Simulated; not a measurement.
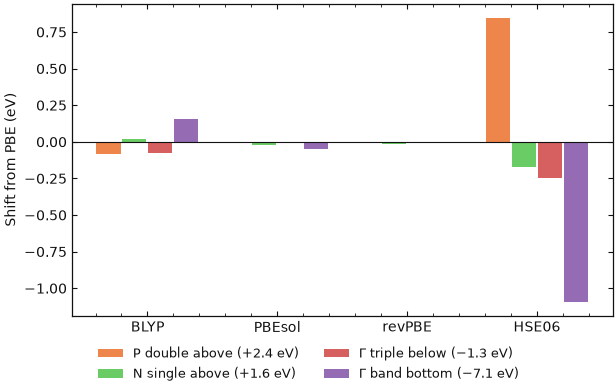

Levels near the Fermi level of bcc Mo, space group Im-3m, 1 atom in the primitive cell (cubic a = 3.168 Å), a metal, by five methods on one cell, as shifts from PBE. Each level is counted from the Fermi level of its run and named by k point, degeneracy (spin aside) and side; the legend gives its PBE energy; the band bottom is the lowest valence level above the core-like shells.

### Which method departs most from PBE, and how?

HSE06: it moves P double above by +0.85 eV, N single above by −0.17 eV, Γ triple below by −0.25 eV and Γ band bottom by −1.09 eV. Exact exchange pushes filled levels down from the Fermi level and so widens the occupied bands. At these levels the other methods stay within 0.16 eV of PBE.

### How does the occupied bandwidth compare?

The Fermi level lies 6.96 eV (BLYP), 7.12 eV (PBE), 7.17 eV (PBEsol), 7.12 eV (revPBE) and 8.21 eV (HSE06) above the band bottom.

```csv
method,P double above (eV),N single above (eV),Γ triple below (eV),Γ band bottom (eV)
BLYP,2.36,1.63,−1.35,−6.96
PBE,2.44,1.61,−1.28,−7.12
PBEsol,2.43,1.59,−1.28,−7.17
revPBE,2.43,1.60,−1.29,−7.12
HSE06,3.29,1.44,−1.53,−8.21
```

Settings. BLYP: built-in PAW, 12×12×12 k mesh, 420 eV cutoff, Fermi-Dirac smearing of 0.05 eV. PBE: built-in PAW, 12×12×12 k mesh, 420 eV cutoff, Gaussian smearing of 0.025 eV. PBEsol: built-in PAW, 12×12×12 k mesh, 420 eV cutoff, Fermi-Dirac smearing of 0.05 eV. revPBE: built-in PAW, 12×12×12 k mesh, 420 eV cutoff, Fermi-Dirac smearing of 0.05 eV. HSE06: built-in PAW, 8×8×8 k mesh, 420 eV cutoff, Fermi-Dirac smearing of 0.05 eV. No run carries moments or holds spin-orbit coupling.

BLYP, PBEsol, revPBE and HSE06: the PAW data sets were made with another functional. HSE06: the k mesh is thin for exact exchange. The meshes or smearings differ, which moves the Fermi levels by some hundredths of an eV or more.

Wall time of the runs: PBE single point, 0.72 s on 2 threads; BLYP band structure, 1.1 s on 2 threads; PBEsol band structure, 1.3 s on 2 threads; revPBE band structure, 1.4 s on 2 threads; HSE06 single point, 22 s on one NVIDIA H100 GPU, with 2 threads. They ran on 2 threads of AMD EPYC 7R13 (Zen 3) or Intel Xeon at 2.7 GHz, plus one NVIDIA H100 GPU for one of the runs. This isn't a like-for-like benchmark. The hosts were shared, so the times are rough. The program was a development build.
